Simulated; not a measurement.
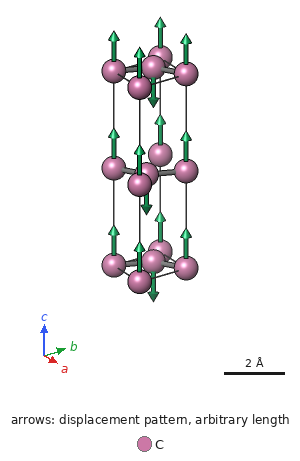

One vibrational mode of a crystal of C at the zone centre. Displacements are drawn as green arrows; their common scale and sign are arbitrary. The picture is a ball-and-stick view of the cell of the calculation, seen slightly off an axis.

The calculation used an electronic-structure code, DFT PBE+D3(BJ), scalar-relativistic, plane waves, PAW. (plane-wave cutoff 420 eV; k-point mesh 18 × 18 × 6; occupations fermi dirac; smearing width 0.15 eV; no spin polarisation)

The frequencies depend somewhat on the k-mesh and the smearing.

Give the symmetry, activity and frequency of this mode.

Answer. This is the A₂u mode at 871 cm⁻¹, optical level 4 of 6, counted from below, infrared-active by symmetry. The C (2b) sublattice moves against the C (2d) sublattice, along c; the C–C bond lengths don't change to first order, so for these it is a bending, tilting or sliding motion. In this calculation the crystal has no gap, so free carriers would screen its infrared response.

The PBE+D3(BJ) phonon run behind this took 34 min of wall time on 2 threads of Intel Xeon Platinum 8488C (Sapphire Rapids), with a peak memory of 2.3 GiB. The host was shared, so the time is rough. The program was a development build.
